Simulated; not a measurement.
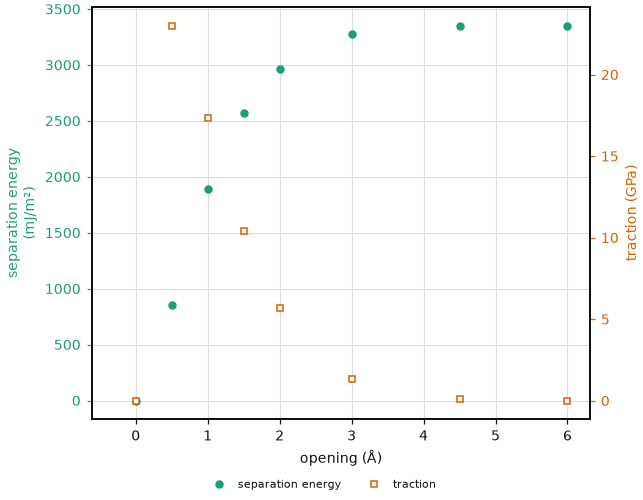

Plotted: separation energy and traction against opening for SiNi, space group Pmmn (No. 59).

The given structure:
```yaml
crystal:
  lattice:
    - [-3.05528, 0.00000, 0.00000]
    - [0.00000, -3.25831, 0.00000]
    - [0.00000, 0.00000, 14.12817]
  atoms:
    - { symbol: Si, position: [0.50000, 0.50000, 0.11441] }
    - { symbol: Si, position: [0.50000, 0.50000, 0.44774] }
    - { symbol: Si, position: [0.50000, 0.50000, 0.78108] }
    - { symbol: Si, position: [0.00000, 0.00000, 0.88562] }
    - { symbol: Si, position: [0.00000, 0.00000, 0.21896] }
    - { symbol: Si, position: [0.00000, 0.00000, 0.55229] }
    - { symbol: Ni, position: [0.50000, 0.50000, 0.94745] }
    - { symbol: Ni, position: [0.50000, 0.50000, 0.28079] }
    - { symbol: Ni, position: [0.50000, 0.50000, 0.61412] }
    - { symbol: Ni, position: [0.00000, 0.00000, 0.05258] }
    - { symbol: Ni, position: [0.00000, 0.00000, 0.38591] }
    - { symbol: Ni, position: [0.00000, 0.00000, 0.71925] }
```

Method: rigid opening of a crystal across a plane by lengthening cell vector c along the normal, one cut a cell, unrelaxed, by plane-wave density functional theory with PAW datasets, free energies less that of the undisturbed cell; scalar-relativistic. Level: PBE, no spin polarisation.

wave cutoff 420 eV; k mesh 15×14×4; occupations Gaussian; smearing width 0.15 eV; k shift (0, 0, 0) (mesh steps); start relaxed; height of the cut 0 (fraction of cell vector c).

The points at opening −0.30 Å and 0.25 Å are left out of the plot. What values does the calculation give there?

```tsv
opening (Å)	separation energy (mJ/m²)	traction (GPa)
-0.30	1030.5	-87
0.25	300.5	20
```

Keep in mind: no spin polarisation, a magnetic state may lie lower.

Cost: 10 of the runs behind this (PBE single point; inputs of 12 atoms) took 41 to 69 s of wall time each (median 52 s), on 2 threads of Intel Xeon at 2.6 GHz (Ice Lake). Launch command: `dft run input.yaml --threads 2 --pin off --max-ram 5120MiB --backend cpu --events-out ev --progress --plain --runs-dir out`. The hosts were shared with other jobs. The program was a development build.
